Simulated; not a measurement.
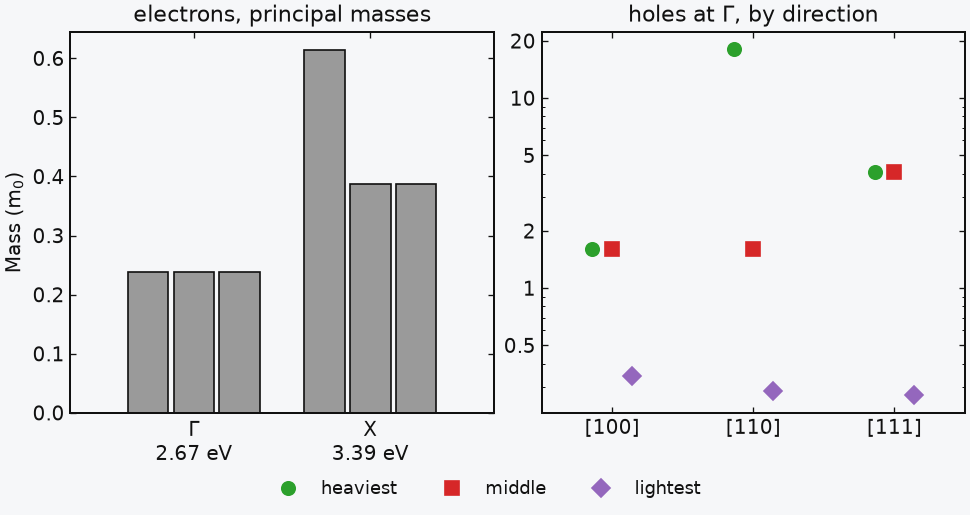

Effective masses at the band extrema of antifluorite-type Na2Te, space group Fm-3m (No. 225), 3 atoms in the primitive cell, in a cell relaxed beforehand (cubic a = 7.278 Å), in units of the free-electron mass, from finite differences of the levels. Left, the three principal masses of each conduction valley, with its energy above the valence top; right, the masses of the bands that meet at the valence top.

r2SCAN, built-in PAW set, no spin polarisation, no spin-orbit coupling, 6×6×6 k mesh, 500 eV cutoff, fixed occupations.

Q: What are the masses of the lowest valley?

A: It lies at Γ, 2.67 eV above the valence top, and is isotropic with m* = 0.238.

Q: How do the hole masses depend on direction?

A: Along [100] 1.61, 1.61 and 0.343; along [110] 18.1, 1.61 and 0.287; along [111] 4.1, 4.1 and 0.272.

```
valley  energy (eV)  valleys     m1     m2     m3
     Γ         2.67        1  0.238  0.238  0.238
     X         3.39        3  0.614  0.387  0.387
```

Spin-orbit coupling is left out, which matters for Te. The PAW data sets were made with another functional. LDA, GGA and most meta-GGA functionals understate gaps. Without spin-orbit coupling the bands that meet at the top aren't the heavy and light holes of experiment. An understated gap makes light masses too light.

The run behind this (3 atoms in its input, 2 SCF iterations) took 12 s of wall time on one thread of Arm Neoverse V1, with a peak memory of 0.5 GiB. Launch command: `dft run input.yaml --threads 1 --pin off --max-ram 3072MiB --backend cpu --events-out ev --progress --plain --runs-dir out`. The host was shared, so the time is rough. The program was a development build.
